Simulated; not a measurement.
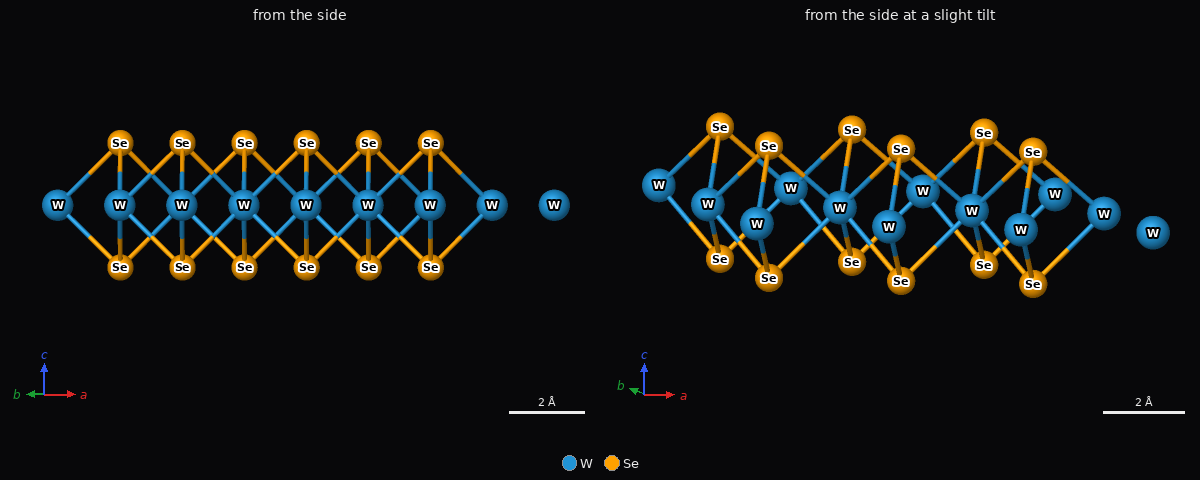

A ball-and-stick picture of a periodic sheet, seen from the side and from the side at a slight tilt. The surface normal points up in side views; the vacuum is left out. 3×2 cells are drawn in the plane, with atoms at the edges repeated.

The cell holds 1 W, 2 Se.

Q: Name the terminations.

A: The top face ends in Se, the bottom face in Se. The two faces are alike.

Q: How far apart are the outermost atoms along the normal?

A: About 3.3 Å from the lowest to the highest atom.

Q: What layers make up the slab, from top to bottom?

A: Three planes: Se / W / Se.

Q: How is it built?

A: W is linked to six Se in a trigonal prismatic arrangement at about 2.5 Å. Each Se atom is coordinated by three W in a trigonal pyramidal arrangement at about 2.5 Å. Some metal-metal contacts may not be counted. The contacts within bonding distance build WSe2 layers parallel to the surface.

The structure was taken from a structure listed in the Materials Project. The cell was then strained or its atoms displaced on purpose. A calculation with the program used it as input.

Timing: the PBEsol single point behind this (3 atoms in its input) took 21 s of wall time on one thread (processor not recorded). The program was a development build.
